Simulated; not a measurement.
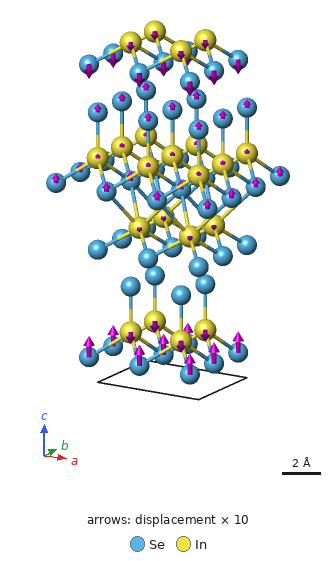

A relaxation of a slab of composition In2Se3 (cut from the R3m phase). The starting structure is drawn; purple arrows show the displacements, magnified 10 times.

A ball-and-stick model of the 2 × 2 repeat of the cell, outlined in the plane, without the vacuum, seen slightly off an axis.

Case: (0 0 1) slab, atoms relaxed. The slab is the (0 0 1) face of In2Se3.

Method: DFT PBE+D3(BJ), scalar-relativistic, plane waves, PAW. (plane-wave cutoff 420 eV; k-point mesh 9 × 9 × 1; occupations gaussian; smearing width 0.1 eV; no spin polarisation; dipole correction; atoms relaxed in a fixed cell; force threshold 0.02 eV/Å; at most 60 steps)

Q: Atoms of which element are displaced furthest, and by how much?

A: Selenium: up to 0.11 Å, against 0.06 Å for indium.

Q: Describe the change and its energy.

A: Over 3 geometry steps the energy falls by 0.128 eV per cell of the calculation. The largest force component goes from 1.5 to 0.019 eV/Å. The atom that moves furthest relative to the layer's centre is a Se atom (0.11 Å along the normal (+c)). Largest moves by element: Se 0.11 Å, In 0.06 Å. The cell doesn't change. Among the contacts that change: In–Se 2.750 → 2.659 Å, In–Se 2.463 → 2.526 Å, In–Se 3.196 → 3.248 Å, In–Se 2.463 → 2.483 Å. Among the angles between lasting bonds that change: Se–In–Se 94.8° → 99.1°, In–Se–In 94.8° → 99.1°, Se–In–Se 121.8° → 118.5°. The run took of the order of 4 core-minutes on a shared host.
